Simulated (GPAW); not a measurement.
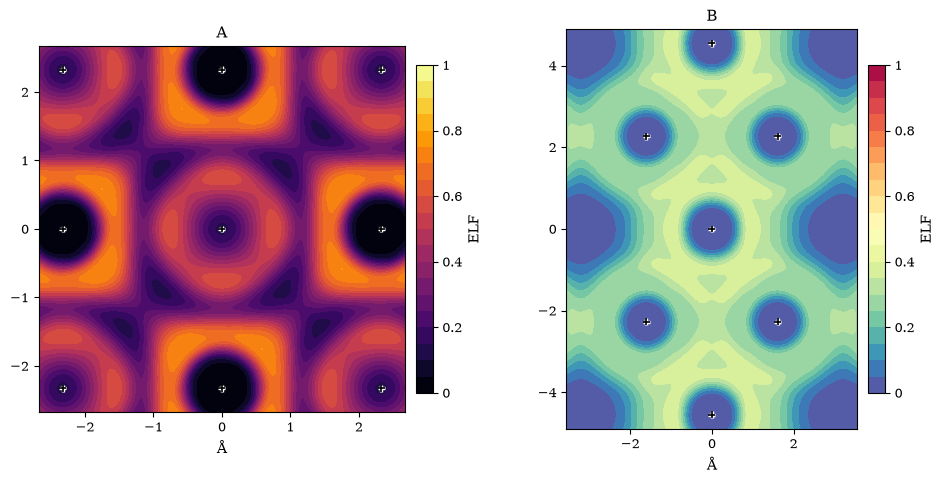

The ELF of 2 systems, each on a plane through atoms (crosses mark nuclei in the plane).

The calculation used Kohn-Sham DFT of a periodic cell, LDA, GPAW PAW data sets (gpaw-data 1.2.1) in GPAW.

System 1: Sn₂Pt, the (110) plane of the conventional cell. Space group Fm-3m.

```
CELL_PARAMETERS angstrom
6.42500 0.00000 0.00000
0.00000 6.42500 0.00000
0.00000 0.00000 6.42500
ATOMIC_POSITIONS crystal
Pt 0.00000 0.00000 0.00000
Pt 0.50000 0.50000 0.00000
Pt 0.50000 0.00000 0.50000
Pt 0.00000 0.50000 0.50000
Sn 0.75000 0.25000 0.25000
Sn 0.25000 0.75000 0.25000
Sn 0.25000 0.25000 0.75000
Sn 0.75000 0.75000 0.75000
Sn 0.25000 0.25000 0.25000
Sn 0.75000 0.75000 0.25000
Sn 0.75000 0.25000 0.75000
Sn 0.25000 0.75000 0.75000
```

System 2: ZrB, the (100) plane of the conventional cell. Space group Fm-3m; computed pressure about 24 GPa in this cell.

> Match each panel to its system.

Panel A is system 2, ZrB: the plane holds Zr and B. Zr–B (2.33 Å): the ELF peaks at about 0.70 in the valence shell of B, 0.8 Å from its nucleus, and drops to about 0.30 between the two atoms. Panel B is system 1, Sn₂Pt: the plane holds Pt and Sn. Sn–Pt (2.78 Å): the ELF is about 0.40 at the midpoint.

Wall-clock times: LDA single point (3 atoms), 20 s on one thread of AMD EPYC 9R45 (Zen 5); LDA band structure (2 atoms), 50 s on one thread of Arm Neoverse V1. Each time covers all that its run computed. The hosts were shared with other jobs.
